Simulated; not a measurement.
## Geometry relaxation of Al₁₆P₁₆F (charge −1) (part 1 of 3)

System: Al₁₆P₁₆F (defect cell, 33 atoms in the cell, total charge −1).
Method: DFT PBEsol, scalar-relativistic, plane waves, PAW, no spin polarisation.

The structure derives from a Materials Project entry. It belongs to a series of runs on one base structure; here: F interstitial, charge -1, atoms relaxed.

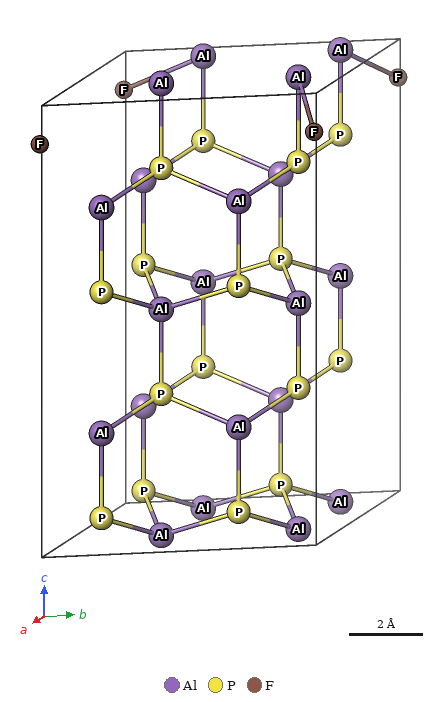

Fig. 1: The input geometry (ball-and-stick view of the cell of the calculation, seen slightly off an axis).

The input
```yaml
crystal:
  lattice:
    - [3.8616872883, 6.6886385864, 0.0]
    - [3.8616872884, -6.6886385864, 0.0]
    - [0.0, 0.0, -12.6792607023]
  atoms:
    - { symbol: Al, position: [0.1666666667, 0.3333333333, 0.4999565596] }
    - { symbol: Al, position: [0.1666666667, 0.3333333333, 0.9999565596] }
    - { symbol: Al, position: [0.1666666667, 0.8333333333, 0.4999565596] }
    - { symbol: Al, position: [0.1666666667, 0.8333333333, 0.9999565596] }
    - { symbol: Al, position: [0.6666666667, 0.3333333333, 0.4999565596] }
    - { symbol: Al, position: [0.6666666667, 0.3333333333, 0.9999565596] }
    - { symbol: Al, position: [0.6666666667, 0.8333333333, 0.4999565596] }
    - { symbol: Al, position: [0.6666666667, 0.8333333333, 0.9999565596] }
    - { symbol: Al, position: [0.3333333333, 0.6666666667, 0.2499565596] }
    - { symbol: Al, position: [0.3333333333, 0.6666666667, 0.7499565596] }
    - { symbol: Al, position: [0.3333333333, 0.1666666667, 0.2499565596] }
    - { symbol: Al, position: [0.3333333333, 0.1666666667, 0.7499565596] }
    - { symbol: Al, position: [0.8333333333, 0.6666666667, 0.2499565596] }
    - { symbol: Al, position: [0.8333333333, 0.6666666667, 0.7499565596] }
    - { symbol: Al, position: [0.8333333333, 0.1666666667, 0.2499565596] }
    - { symbol: Al, position: [0.8333333333, 0.1666666667, 0.7499565596] }
    - { symbol: P, position: [0.1666666667, 0.3333333333, 0.3125434404] }
    - { symbol: P, position: [0.1666666667, 0.3333333333, 0.8125434404] }
    - { symbol: P, position: [0.1666666667, 0.8333333333, 0.3125434404] }
    - { symbol: P, position: [0.1666666667, 0.8333333333, 0.8125434404] }
    - { symbol: P, position: [0.6666666667, 0.3333333333, 0.3125434404] }
    - { symbol: P, position: [0.6666666667, 0.3333333333, 0.8125434404] }
    - { symbol: P, position: [0.6666666667, 0.8333333333, 0.3125434404] }
    - { symbol: P, position: [0.6666666667, 0.8333333333, 0.8125434404] }
    - { symbol: P, position: [0.3333333333, 0.6666666667, 0.0625434404] }
    - { symbol: P, position: [0.3333333333, 0.6666666667, 0.5625434404] }
    - { symbol: P, position: [0.3333333333, 0.1666666667, 0.0625434404] }
    - { symbol: P, position: [0.3333333333, 0.1666666667, 0.5625434404] }
    - { symbol: P, position: [0.8333333333, 0.6666666667, 0.0625434404] }
    - { symbol: P, position: [0.8333333333, 0.6666666667, 0.5625434404] }
    - { symbol: P, position: [0.8333333333, 0.1666666667, 0.0625434404] }
    - { symbol: P, position: [0.8333333333, 0.1666666667, 0.5625434404] }
    - { symbol: F, position: [-0.0146397885, -0.0116727171, 0.9131745002] }
total_charge: -1
basis:
  ecutwfc: 420
  xc_grid: 2
kpoints:
  mp_grid: { grid: [2, 2, 2], shift: [0.0, 0.0, 0.0] }
hamiltonian:
  xc: pbesol
scf:
  occupations: { method: gaussian, width: 0.02 }
output:
  forces: true
  stress: false
  eigenvalues: true
  write_density: true
  write_potential: true
  elf: true
  volumetric_format: npy
relax:
  adjacent_minimum: "off"
  f_tol: 0.02
  max_steps: 60
```

Hardware: 4 threads of Intel Xeon (Sapphire Rapids), 16 GiB of memory available, shared host.

Launched with:
```bash
dft run input.yaml --threads 4 --pin off --max-ram 8192MiB --backend cpu --events-out ev --progress --plain --runs-dir out
```

Log
```
Engine: dft, x86_64-unknown-linux-gnu
Pseudopotentials: kind: paw
Pseudopotential: Al, paw, valence charge 3, recommended cutoff 420 eV (normal), Al.paw
Pseudopotential: P, paw, valence charge 5, recommended cutoff 420 eV (normal), P.paw
Pseudopotential: F, paw, valence charge 7, recommended cutoff 420 eV (normal), F.paw
Functional definition: PBEsol
  exchange = pbesol_x
  correlation = pbesol_c
Crystal: 33 atoms, lattice volume = 654.996 Å³
Basis set: ecut = 420 eV, 12793 PW (Γ), exchange–correlation on 108×108×180 points (8 copies of the dense FFT grid, shifted against one another)
Bands: 101, of which v1, the nominal top of the filled ones, is band 68 counted from 1 (67 counted from 0)
Symmetry: 1 space group operations
Space group: P1 (ITA 1), of the structure as read, at distance tolerance 8.7e-5 Å
k-points: 8
Non-local potential: Al, projectors of the file, l = 0: 2, l = 1: 2, l = 2: 1
Non-local potential: P, projectors of the file, l = 0: 2, l = 1: 2, l = 2: 2
Non-local potential: F, projectors of the file, l = 0: 2, l = 1: 2, l = 2: 1
PAW form: soft (Blöchl's): semilocal exchange-correlation on the pseudo side does not see the compensation charge
PAW frozen core: Al, regenerated for the run's functional, and the local potential with it (the file was generated under x = pbe(κ = 0.804, μ = 0.2195149727645171), c = pbe(β = 0.06672455060314922))
PAW frozen core: P, regenerated for the run's functional, and the local potential with it (the file was generated under x = pbe(κ = 0.804, μ = 0.2195149727645171), c = pbe(β = 0.06672455060314922))
PAW frozen core: F, regenerated for the run's functional, and the local potential with it (the file was generated under x = pbe(κ = 0.804, μ = 0.2195149727645171), c = pbe(β = 0.06672455060314922))
PAW one-centre angular grid: Al, 110 points (default); XC on 64 Gauss nodes
PAW one-centre angular grid: P, 110 points (default); XC on 64 Gauss nodes
PAW one-centre angular grid: F, 110 points (default); XC on 64 Gauss nodes
Initial density: superposition of atomic densities (neutral atoms scaled as one to the charged cell's electrons: chi_scale 0, normalization atom), corrected by the library's trained network
Initial wavefunctions: pseudopotential atomic-orbital guess
Functional: x = pbesol(κ = 0.804, μ = 0.12345679012345678), c = pbesol(β = 0.046)
SCF iter   1: F=—  HF=-21044.708591 eV  |F-HF|=—  |Δ(HF+E_count)|=         —  Δρ=1.01e-2  dr2=6.96e-1  ethr=1.77e-3  ⟨swp⟩=9.8  Hψ=4813  notcnv=0  defer=54
preconditioner: auto → Resta (q_TF=auto, 2.099 Å⁻¹)  ε∞=5.1  [insulator: Δε(μ)=1.385 eV  Ē_g=8.319 eV  σ=0.020 eV  W_gap=1.00  n_scr=98 (ndim 8)  ℏωp=16.8 eV  f_vac=0.000  D(μ)=0.00/eV (n_scr^D=0)  ε∞_Penn≈5.1]
SCF iter   2: F=—  HF=-21044.570810 eV  |F-HF|=—  |Δ(HF+E_count)|=   1.38e-1  Δρ=4.86e-3  dr2=1.13e-1  ethr=5.11e-4  ⟨swp⟩=2.0  Hψ=1508  notcnv=0  defer=188
SCF iter   3: F=—  HF=-21044.548594 eV  |F-HF|=—  |Δ(HF+E_count)|=   2.22e-2  Δρ=1.32e-3  dr2=2.12e-2  ethr=8.34e-5  ⟨swp⟩=2.1  Hψ=1161  notcnv=0  defer=225
SCF iter   4: F=—  HF=-21044.544663 eV  |F-HF|=—  |Δ(HF+E_count)|=   3.93e-3  Δρ=4.67e-4  dr2=2.44e-3  ethr=1.56e-5  ⟨swp⟩=2.0  Hψ=998  notcnv=0  defer=225
SCF iter   5: F=—  HF=-21044.544428 eV  |F-HF|=—  |Δ(HF+E_count)|=   2.35e-4  Δρ=1.15e-4  dr2=1.29e-4  ethr=1.80e-6  ⟨swp⟩=2.2  Hψ=1303  notcnv=0  defer=225
SCF iter   6: F=—  HF=-21044.544474 eV  |F-HF|=—  |Δ(HF+E_count)|=   4.57e-5  Δρ=2.85e-5  dr2=1.08e-5  ethr=9.49e-8  ⟨swp⟩=2.2  Hψ=1095  notcnv=0  defer=225
SCF iter   7: F=-21044.544478 eV  HF=-21044.544478 eV  |F-HF|=1.16e-7  |Δ(HF+E_count)|=   4.07e-6  Δρ=1.01e-5  dr2=6.92e-7  ethr=7.35e-9  ⟨swp⟩=22.8  Hψ=9021  notcnv=0
SCF 1 converged in 7 iterations: F = -21044.544478 eV  dr2 = 6.92e-7
  Residual-converged pass: ⟨swp⟩=1.0  Hψ=840  notcnv=0  max |occ|·‖R‖ = 7.1e-9 eV (tolerance 1.0e-8 eV)  dr2=6.92e-7  dr2_onsite=3.05e-8  max |Δocc| = 0.0e0
  greatest PAW one-centre occupation: 0.933 electrons in one spin orbital (limit 2), on the F atom at site 32 (counted from 0), in its partial waves of l = 0
relax step   1: F+E_penalty+E_count = -21044.54447787 eV  Δ(F+E_penalty+E_count) = +0.000e0 eV  max|allowed force component| = 1.075e0 eV/Å  Δτ_max = 0.0000 Å  (7 SCF iters, dr2 threshold 1.00e-5 eV, accepted)
Initial density: handed on by an earlier stage of this run
Initial wavefunctions: those handed on with the density
iter 1 solved again at ethr=7.37e-4 eV; its pass at ethr=3.10e-3 eV (dr2=1.00e0 eV) is discarded
SCF iter   1: F=—  HF=-21045.397612 eV  |F-HF|=—  |Δ(HF+E_count)|=         —  Δρ=1.28e-2  dr2=1.01e0  ethr=7.37e-4  ⟨swp⟩=2.0  Hψ=3115  notcnv=0  defer=194
preconditioner: auto → Resta (q_TF=auto, 2.099 Å⁻¹)  ε∞=5.0  [insulator: Δε(μ)=1.587 eV  Ē_g=8.395 eV  σ=0.020 eV  W_gap=1.00  n_scr=98 (ndim 8)  ℏωp=16.8 eV  f_vac=0.000  D(μ)=0.00/eV (n_scr^D=0)  ε∞_Penn≈5.0]
SCF iter   2: F=—  HF=-21045.105791 eV  |F-HF|=—  |Δ(HF+E_count)|=   2.92e-1  Δρ=5.51e-3  dr2=1.67e-1  ethr=7.37e-4  ⟨swp⟩=2.1  Hψ=1154  notcnv=0  defer=194
SCF iter   3: F=—  HF=-21045.055496 eV  |F-HF|=—  |Δ(HF+E_count)|=   5.03e-2  Δρ=3.32e-3  dr2=5.49e-2  ethr=1.23e-4  ⟨swp⟩=2.0  Hψ=1519  notcnv=0  defer=225
SCF iter   4: F=—  HF=-21045.042029 eV  |F-HF|=—  |Δ(HF+E_count)|=   1.35e-2  Δρ=7.31e-4  dr2=2.30e-3  ethr=4.04e-5  ⟨swp⟩=2.2  Hψ=1159  notcnv=0  defer=225
SCF iter   5: F=—  HF=-21045.041573 eV  |F-HF|=—  |Δ(HF+E_count)|=   4.55e-4  Δρ=1.41e-4  dr2=1.51e-4  ethr=1.69e-6  ⟨swp⟩=2.2  Hψ=1129  notcnv=0  defer=225
SCF iter   6: F=-21045.041565 eV  HF=-21045.041565 eV  |F-HF|=6.48e-7  |Δ(HF+E_count)|=   8.69e-6  Δρ=3.81e-5  dr2=1.03e-5  ethr=5.31e-8  ⟨swp⟩=22.6  Hψ=8919  notcnv=0
SCF 2 converged in 6 iterations: F = -21045.041565 eV  dr2 = 1.03e-5
[... from here on the iterations of each SCF are left out, up to the last one ...]
relax step   2: F+E_penalty+E_count = -21045.04156515 eV  Δ(F+E_penalty+E_count) = -4.971e-1 eV  max|allowed force component| = 5.926e-1 eV/Å  Δτ_max = 0.1851 Å  (6 SCF iters, dr2 threshold 7.22e-5 eV, accepted)
preconditioner: auto → Resta (q_TF=auto, 2.099 Å⁻¹)  ε∞=5.0  [insulator: Δε(μ)=1.497 eV  Ē_g=8.425 eV  σ=0.020 eV  W_gap=1.00  n_scr=98 (ndim 8)  ℏωp=16.8 eV  f_vac=0.000  D(μ)=0.00/eV (n_scr^D=0)  ε∞_Penn≈5.0]
SCF 3 converged in 6 iterations: F = -21045.208007 eV  dr2 = 1.30e-5
relax step   3: F+E_penalty+E_count = -21045.20800660 eV  Δ(F+E_penalty+E_count) = -1.664e-1 eV  max|allowed force component| = 1.777e-1 eV/Å  Δτ_max = 0.1948 Å  (6 SCF iters, dr2 threshold 2.19e-5 eV, accepted)
preconditioner: auto → Resta (q_TF=auto, 2.099 Å⁻¹)  ε∞=4.9  [insulator: Δε(μ)=1.564 eV  Ē_g=8.465 eV  σ=0.020 eV  W_gap=1.00  n_scr=98 (ndim 8)  ℏωp=16.8 eV  f_vac=0.000  D(μ)=0.00/eV (n_scr^D=0)  ε∞_Penn≈4.9]
SCF 4 converged in 6 iterations: F = -21045.229959 eV  dr2 = 1.28e-6
  Residual-converged pass: ⟨swp⟩=1.0  Hψ=840  notcnv=0  max |occ|·‖R‖ = 7.0e-9 eV (tolerance 1.0e-8 eV)  dr2=1.28e-6  dr2_onsite=1.84e-8  max |Δocc| = 0.0e0
relax step   4: F+E_penalty+E_count = -21045.22995906 eV  Δ(F+E_penalty+E_count) = -2.195e-2 eV  max|allowed force component| = 7.498e-2 eV/Å  Δτ_max = 0.0501 Å  (6 SCF iters, dr2 threshold 2.84e-6 eV, accepted)
preconditioner: auto → Resta (q_TF=auto, 2.099 Å⁻¹)  ε∞=4.9  [insulator: Δε(μ)=1.568 eV  Ē_g=8.466 eV  σ=0.020 eV  W_gap=1.00  n_scr=98 (ndim 8)  ℏωp=16.8 eV  f_vac=0.000  D(μ)=0.00/eV (n_scr^D=0)  ε∞_Penn≈4.9]
SCF 5 converged in 6 iterations: F = -21045.234967 eV  dr2 = 1.00e-7
relax step   5: F+E_penalty+E_count = -21045.23496716 eV  Δ(F+E_penalty+E_count) = -5.008e-3 eV  max|allowed force component| = 6.366e-2 eV/Å  Δτ_max = 0.0272 Å  (6 SCF iters, dr2 threshold 5.05e-7 eV, accepted)
preconditioner: auto → Resta (q_TF=auto, 2.099 Å⁻¹)  ε∞=4.9  [insulator: Δε(μ)=1.571 eV  Ē_g=8.464 eV  σ=0.020 eV  W_gap=1.00  n_scr=98 (ndim 8)  ℏωp=16.8 eV  f_vac=0.000  D(μ)=0.00/eV (n_scr^D=0)  ε∞_Penn≈4.9]
SCF 6 converged in 5 iterations: F = -21045.238773 eV  dr2 = 4.34e-7
relax step   6: F+E_penalty+E_count = -21045.23877255 eV  Δ(F+E_penalty+E_count) = -3.805e-3 eV  max|allowed force component| = 7.509e-2 eV/Å  Δτ_max = 0.0197 Å  (5 SCF iters, dr2 threshold 7.22e-7 eV, accepted)
preconditioner: auto → Resta (q_TF=auto, 2.099 Å⁻¹)  ε∞=4.9  [insulator: Δε(μ)=1.547 eV  Ē_g=8.469 eV  σ=0.020 eV  W_gap=1.00  n_scr=98 (ndim 8)  ℏωp=16.8 eV  f_vac=0.000  D(μ)=0.00/eV (n_scr^D=0)  ε∞_Penn≈4.9]
SCF 7 converged in 7 iterations: F = -21045.169916 eV  dr2 = 4.65e-7
relax step   7: F+E_penalty+E_count = -21045.16991626 eV  Δ(F+E_penalty+E_count) = +6.886e-2 eV  max|allowed force component| = 9.653e-1 eV/Å  Δτ_max = 0.1954 Å  (7 SCF iters, dr2 threshold 4.06e-6 eV, rejected (line search))
preconditioner: auto → Resta (q_TF=auto, 2.099 Å⁻¹)  ε∞=4.9  [insulator: Δε(μ)=1.585 eV  Ē_g=8.455 eV  σ=0.020 eV  W_gap=1.00  n_scr=98 (ndim 8)  ℏωp=16.8 eV  f_vac=0.000  D(μ)=0.00/eV (n_scr^D=0)  ε∞_Penn≈4.9]
SCF 8 converged in 8 iterations: F = -21045.260508 eV  dr2 = 1.81e-8
relax step   8: F+E_penalty+E_count = -21045.26050848 eV  Δ(F+E_penalty+E_count) = -2.174e-2 eV  max|allowed force component| = 1.417e-1 eV/Å  Δτ_max = 0.0977 Å  (8 SCF iters, accepted)
preconditioner: auto → Resta (q_TF=auto, 2.099 Å⁻¹)  ε∞=4.9  [insulator: Δε(μ)=1.568 eV  Ē_g=8.470 eV  σ=0.020 eV  W_gap=1.00  n_scr=98 (ndim 8)  ℏωp=16.8 eV  f_vac=0.000  D(μ)=0.00/eV (n_scr^D=0)  ε∞_Penn≈4.9]
SCF 9 converged in 5 iterations: F = -21045.278127 eV  dr2 = 8.98e-6
  Residual-converged pass: ⟨swp⟩=1.0  Hψ=840  notcnv=0  max |occ|·‖R‖ = 7.1e-9 eV (tolerance 1.0e-8 eV)  dr2=8.98e-6  dr2_onsite=2.91e-7  max |Δocc| = 0.0e0
relax step   9: F+E_penalty+E_count = -21045.27812684 eV  Δ(F+E_penalty+E_count) = -1.762e-2 eV  max|allowed force component| = 1.205e-1 eV/Å  Δτ_max = 0.1000 Å  (5 SCF iters, dr2 threshold 2.01e-5 eV, accepted)
preconditioner: auto → Resta (q_TF=auto, 2.099 Å⁻¹)  ε∞=4.9  [insulator: Δε(μ)=1.541 eV  Ē_g=8.476 eV  σ=0.020 eV  W_gap=1.00  n_scr=98 (ndim 8)  ℏωp=16.8 eV  f_vac=0.000  D(μ)=0.00/eV (n_scr^D=0)  ε∞_Penn≈4.9]
SCF 10 converged in 6 iterations: F = -21045.297822 eV  dr2 = 1.21e-6
  Residual-converged pass: ⟨swp⟩=1.0  Hψ=840  notcnv=0  max |occ|·‖R‖ = 6.9e-9 eV (tolerance 1.0e-8 eV)  dr2=1.21e-6  dr2_onsite=2.06e-8  max |Δocc| = 0.0e0
relax step  10: F+E_penalty+E_count = -21045.29782245 eV  Δ(F+E_penalty+E_count) = -1.970e-2 eV  max|allowed force component| = 1.821e-2 eV/Å  Δτ_max = 0.1168 Å  (6 SCF iters, dr2 threshold 1.05e-5 eV, accepted)
preconditioner: auto → Resta (q_TF=auto, 2.099 Å⁻¹)  ε∞=4.9  [insulator: Δε(μ)=1.554 eV  Ē_g=8.472 eV  σ=0.020 eV  W_gap=1.00  n_scr=98 (ndim 8)  ℏωp=16.8 eV  f_vac=0.000  D(μ)=0.00/eV (n_scr^D=0)  ε∞_Penn≈4.9]
SCF 11 converged in 3 iterations: F = -21045.297823 eV  dr2 = 7.32e-8
relax step  11: F+E_penalty+E_count = -21045.29782300 eV  Δ(F+E_penalty+E_count) = -5.430e-7 eV  max|allowed force component| = 1.806e-2 eV/Å  Δτ_max = 0.0000 Å  (3 SCF iters, accepted)
preconditioner: auto → Resta (q_TF=auto, 2.099 Å⁻¹)  ε∞=4.9  [insulator: Δε(μ)=1.575 eV  Ē_g=8.473 eV  σ=0.020 eV  W_gap=1.00  n_scr=98 (ndim 8)  ℏωp=16.8 eV  f_vac=0.000  D(μ)=0.00/eV (n_scr^D=0)  ε∞_Penn≈4.9]
SCF 12 converged in 8 iterations: F = -21045.229250 eV  dr2 = 3.32e-8
```
